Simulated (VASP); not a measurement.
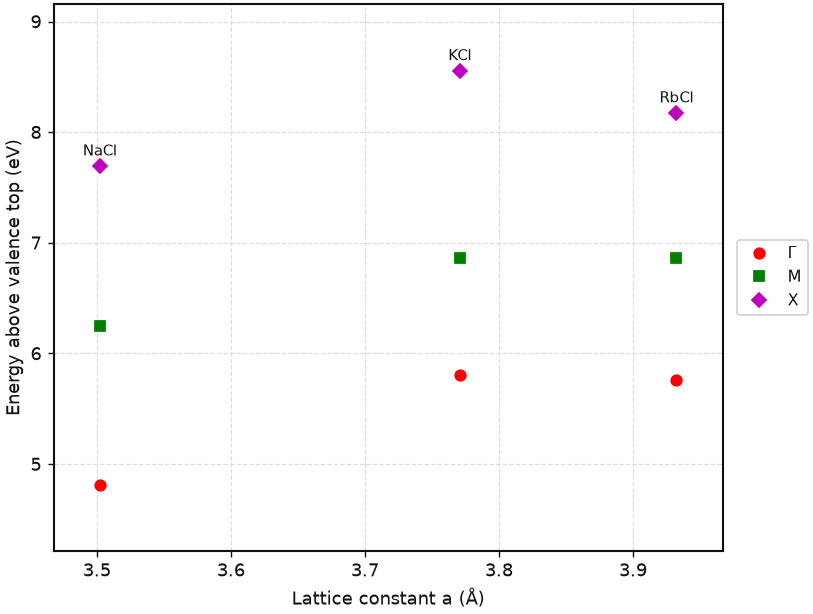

Lowest conduction level at each named k point, counted from the valence-band top at M, for three CsCl-type crystals against the lattice constant, each in its database cell. All by VASP with r2SCAN, without spin-orbit coupling, no moments; potentials: VASP PAW PBE potentials, release 64 (Na_pv, Cl) (NaCl); VASP PAW PBE potentials, release 64 (K_sv, Cl) (KCl); VASP PAW PBE potentials, release 64 (Rb_sv, Cl) (RbCl).

How does the value at Γ change from Na to Rb?

Answer. NaCl 4.82, KCl 5.81 and RbCl 5.76 eV: it rises by 0.95 eV overall, and KCl and RbCl lie too close to rank.

With the valence top at M, which of these have their lowest conduction level there too?

Answer. Not one of them; NaCl has it at Γ, KCl has it at Γ and RbCl has it at Γ.

| compound | a (Å) | k mesh | Γ (eV) | M (eV) | X (eV) |
| --- | --- | --- | --- | --- | --- |
| NaCl | 3.502 | 8×8×8 | 4.82 | 6.25 | 7.70 |
| KCl | 3.771 | 6×6×6 | 5.81 | 6.86 | 8.56 |
| RbCl | 3.932 | 4×4×4 | 5.76 | 6.86 | 8.18 |

The PAW data sets were made with another functional. LDA, GGA and most meta-GGA functionals understate gaps. The usual form of NaCl is rocksalt. The cell was derived from a database entry in an earlier step, so it needn't be the measured one. The usual form of KCl is rocksalt. The cell was derived from a database entry in an earlier step, so it needn't be the measured one. The usual form of RbCl is rocksalt. The cell was derived from a database entry in an earlier step, so it needn't be the measured one. The cells aren't all at rest for this functional, so they lie at different pressures.

Time and hardware: 3 timed runs behind this (r2SCAN single point; inputs of 2 atoms) took 24 to 46 s of wall time each, on one MPI rank of various Intel Xeon processors. Launch command: `mpirun -np 1 vasp_std > vasp.out`. The hosts were shared, so the times are rough.
